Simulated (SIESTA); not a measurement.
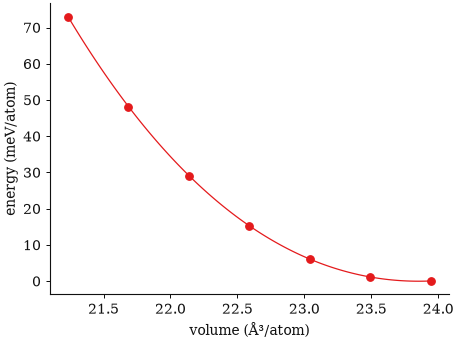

The picture above shows the energy against volume for GaAs, space group F-43m (No. 216).

Starting cell:
```
As Ga
1.0
     0.00000    2.82685    2.82685
     2.82685    0.00000    2.82685
     2.82685    2.82685    0.00000
As Ga
1 1
Direct
  0.75000 0.75000 0.75000
  0.00000 0.00000 0.00000
```

Computed with SIESTA 5.4.2: DFT in numerical atomic orbitals with pseudopotentials, no spin polarisation; energies at scaled volumes of the given cell, shape and fractions fixed, counted from the fit's minimum, third-order Birch-Murnaghan fit. Level: PBE.

```
         setting                                                                     value
          k mesh                                                                     8×8×8
     occupations                                                               Fermi–Dirac
  smearing width                                                                   0.05 eV
      potentials  PseudoDojo 0.4 standard, converted to PSML, two zetas on semicore shells
program settings                                             basis DZP, mesh cutoff 800 Ry
```

This calculation gives: equilibrium volume 23.85 Å³/atom and bulk modulus 66.4 GPa.

Now Ga is replaced by B on all its sites, which gives BAs in the same structure. How do these quantities change?

The equilibrium volume falls from 23.85 to 14.15 Å³/atom (−41 %) and the bulk modulus rises from 66.4 to 115.4 GPa (+74 %).

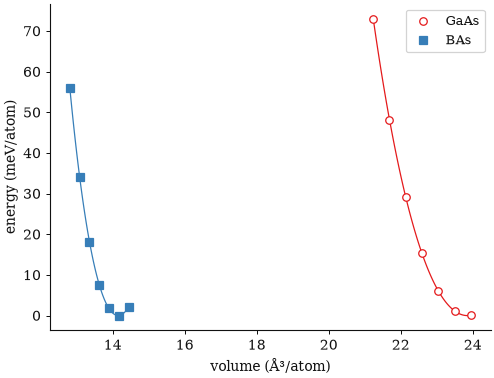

The two results together.

For GaAs, limits of the calculation: the fit and the printed pressures may not fully agree, or the minimum may lie near the end of the range; mulliken charges mean little with such far-reaching orbitals.

For BAs, limits of the calculation: mulliken charges mean little with such far-reaching orbitals.

V0 and the bulk modulus come from third-order Birch–Murnaghan fits.

Run times: of two timed runs behind this (PBE equation of state; inputs of 2 atoms), the shorter took 4.8 min of wall time and the longer 35 min, on one thread of Intel Xeon Platinum 8488C (Sapphire Rapids) or Intel Xeon at 2.5 GHz (Skylake/Cascade Lake). The hosts were shared with other jobs, which can slow a run.
